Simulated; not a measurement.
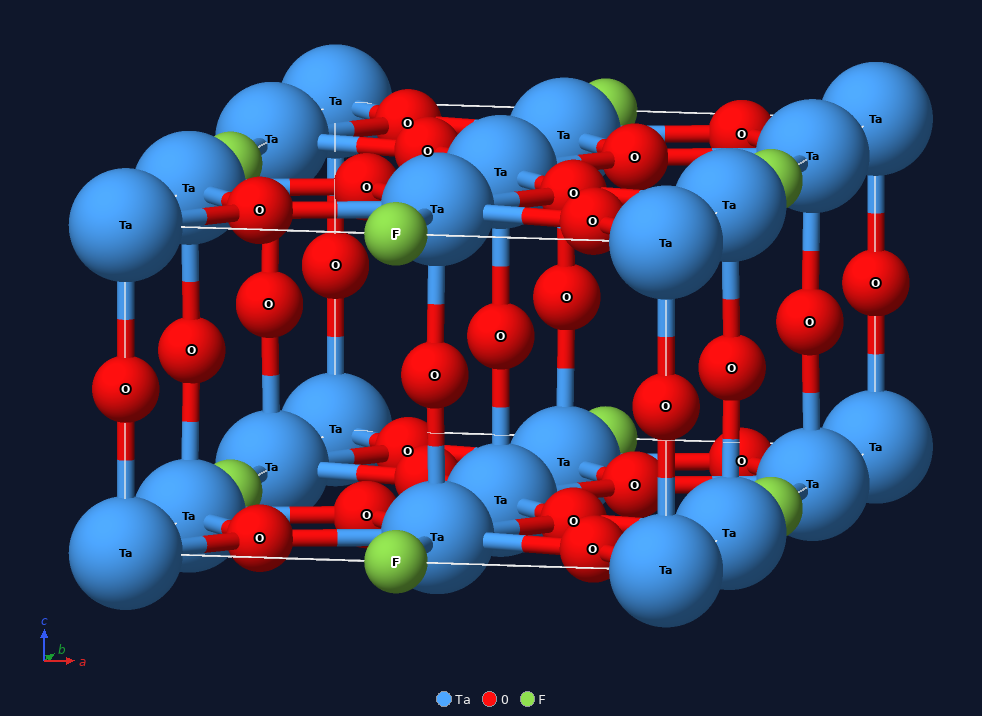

Structure drawing (ball-and-stick), viewed slightly off an axis. Thin lines show the conventional unit cell, with boundary atoms drawn in all their periodic places.

Ta3O7F, space group Cmmm (No. 65), a = 6.442 Å, b = 10.710 Å, c = 3.843 Å, α = 90.00°, β = 90.00°, γ = 90.00°. Starting structure: a structure listed in the Materials Project. Earlier steps of the study may have refined or changed the cell and positions. It went into a calculation with the program.

This one geometry was computed with an electronic-structure code (DFT, plane waves, PAW) at six levels of theory: dielectric-dependent PBE0 (fraction 1/eps_inf of PBE), PBE with spin-orbit coupling, PBE0, PBE, Hartree-Fock and LDA. It was relaxed beforehand with r2SCAN.

Q: Which level gives the highest pressure at this volume, and what does that say about its equilibrium volume?

A: Highest: PBE with spin-orbit coupling (5.7 GPa) and PBE (6.0 GPa), which points to the largest equilibrium volume. Lowest, with the smallest volume: LDA (-6.0 GPa). Levels within 0.5 GPa of each other can't be told apart.

Q: How does the band gap change with the level of theory?

A: LDA: a gap of 2.21 eV, indirect; PBE with spin-orbit coupling: a gap of 2.36 eV, indirect; PBE: a gap of 2.37 eV, indirect; dielectric-dependent PBE0 (fraction 1/eps_inf of PBE): a gap of 3.91 eV, indirect; PBE0: a gap of 4.52 eV, indirect; Hartree-Fock: a gap of 12.27 eV, indirect.

Q: Collect the results in a table.

A:
| level | cutoff (eV) | k-mesh of the run's cell | gap (eV) | pressure (GPa) |
| --- | --- | --- | --- | --- |
| dielectric-dependent PBE0 (fraction 1/eps_inf of PBE) | 420 | 4×4×4 | 3.91 | 0.8 |
| PBE with spin-orbit coupling | 420 | 6×6×6 | 2.36 | 5.7 |
| PBE0 | 420 | 4×4×4 | 4.52 | -1.1 |
| PBE | 420 | 6×6×6 | 2.37 | 6.0 |
| Hartree-Fock | 420 | 4×4×4 | 12.27 | -1.2 |
| LDA | 420 | 6×6×6 | 2.21 | -6.0 |

Gaps are taken on the k-mesh, the band path or extra points of each run.

Timing: 6 timed runs behind this (inputs of 11 atoms) needed 4.9 s to 2 min of wall time each (median 69 s), on 4 threads of Intel Xeon Platinum 8488C (Sapphire Rapids). Among them: LDA single point, 4.9 s; PBE band structure, 8 s; PBE0 single point, 1.7 min. Launch command: `dft run input.yaml --threads 4 --pin off --max-ram 7372MiB --backend cpu --events-out ev --progress --plain --runs-dir out`. The times give a sense of scale, and aren't a controlled comparison. The hosts were shared, and the program was a development build.
